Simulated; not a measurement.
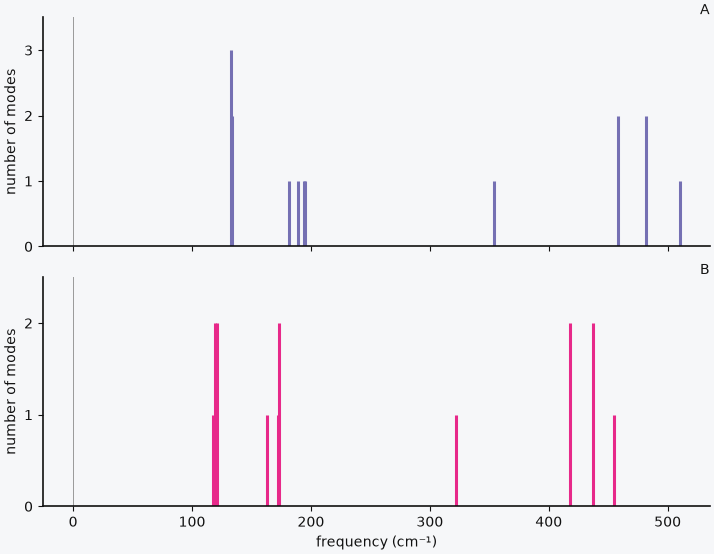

The figure compares two calculations of the zone-centre optical phonon frequencies (the three acoustic modes are left out). The first is for Ta₂Si, space group I4/mcm (No. 140).

The given structure:
```cif
data_structure
_symmetry_space_group_name_H-M 'P 1'
_symmetry_Int_Tables_number 1
_cell_length_a 4.8397
_cell_length_b 4.8397
_cell_length_c 4.8397
_cell_angle_alpha 104.569
_cell_angle_beta 104.569
_cell_angle_gamma 119.795
_cell_volume 85.11
loop_
_atom_site_label
_atom_site_type_symbol
_atom_site_fract_x
_atom_site_fract_y
_atom_site_fract_z
_atom_site_occupancy
Ta1 Ta 0.66143 0.83857 0.50000 1
Ta2 Ta 0.83857 0.33857 0.17715 1
Ta3 Ta 0.33857 0.16143 0.50000 1
Ta4 Ta 0.16143 0.66143 0.82285 1
Si1 Si 0.25000 0.25000 0.00000 1
Si2 Si 0.75000 0.75000 0.00000 1
```

How it was computed, with an electronic-structure code: harmonic phonon frequencies at the zone centre with atoms at rest in the given cell, without the long-range term of polar modes, the three translations left out, imaginary frequencies are negative; plane waves with PAW datasets, Γ-centred k mesh. Level: LDA, no spin polarisation.

- wave cutoff: 420 eV
- k mesh: 10×10×10
- occupations: Fermi–Dirac
- smearing width: 0.15 eV
- pressure: 25 GPa
- phonon method: linear response

In the second, the cell is expanded by 7.1 % in volume, to 15.19 Å³/atom.

Which of A and B is the second calculation, and what did the change do?

Answer. B. The highest mode falls from 510.1 to 455.2 cm⁻¹ (−11 %) and the lowest optical mode falls from 132.8 to 117.5 cm⁻¹ (−12 %). The shift of the highest mode amounts to a Grüneisen parameter of 1.66.

For both, limits of the calculation: metal sensitive to the k mesh.

Timing: of two timed runs behind this (LDA phonon), the shorter needed 7.8 min of wall time and the longer 8.8 min, on 2 threads of AMD EPYC 7R43 (Zen 3). Launch command: `dft run input.yaml --threads 2 --pin off --max-ram 7168MiB --backend cpu --events-out ev --progress --plain --runs-dir out`. The hosts were shared, so the times are rough. The program was a development build.
